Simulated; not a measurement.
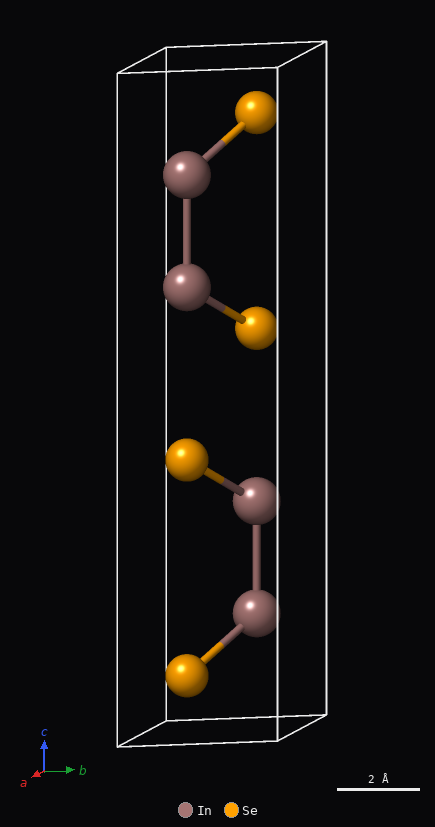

We look at a ball-and-stick model of the crystal slightly off an axis. The edges of the conventional unit cell are marked. Cell: a = 4.03 Å, b = 4.03 Å, c = 16.76 Å, α = 90.00°, β = 90.00°, γ = 120.00°.

It derives from a structure as deposited in the Crystallography Open Database. Earlier steps of the study may have refined or changed the cell and positions. A calculation with the program used it as input.

**State composition, symmetry and coordination.**

The stoichiometry is InSe. It is primitive hexagonal, space group P6_3/mmc (No. 194). Atoms per cell: 8 (4 In, 4 Se). Each In atom has three Se and one In in a distorted tetrahedral arrangement (about 2.7 Å to Se, 2.8 Å to In) around it. Se bonds to three In in a trigonal pyramidal arrangement at about 2.7 Å. The contacts within bonding distance build InSe layers parallel to (001).

Electronic-structure method: DFT PBEsol, scalar-relativistic, plane waves, PAW. Parameters: a basis cut at 420 eV, Brillouin-zone sampling on a 12×12×2 mesh, Gaussian smearing of 0.02 eV, no spin polarisation.

**Is it conducting or gapped at this level?**

A semiconductor at this level, with a gap of 0.27 eV, direct.

**What are the atomic charges by Bader's partition?**

In +0.67 e; Se -0.67 e.

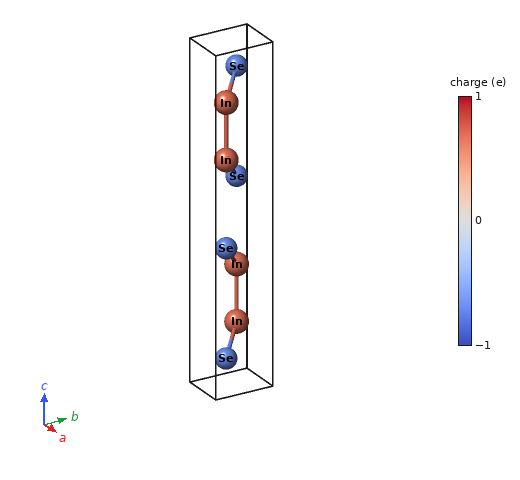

The atoms coloured by those charges. The run's cell of 8 atoms is drawn.

**Has the structure come to rest?**

No. The largest force is 0.17 eV/Å, on Se. The pressure is -0.8 GPa, so the cell would contract.

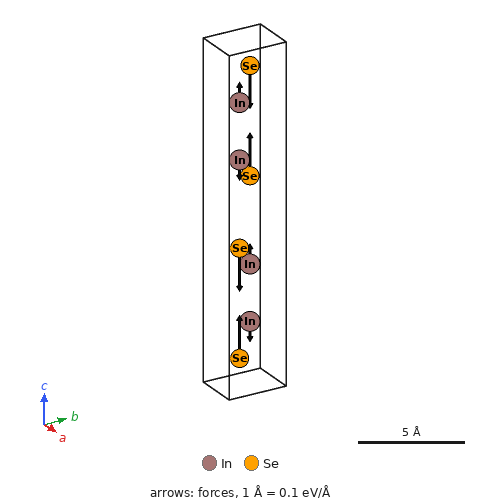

The forces as arrows. The run's cell of 8 atoms is drawn.

Time and hardware: the PBEsol single point behind this (8 atoms in its input) took 1.7 min of wall time on 2 threads of Arm Neoverse V2, with a peak memory of 1.5 GiB. Command: `dft run input.yaml --threads 2 --pin off --max-ram 5120MiB --backend cpu --events-out ev --progress --plain --runs-dir out`. The host was shared, and the program was a development build.
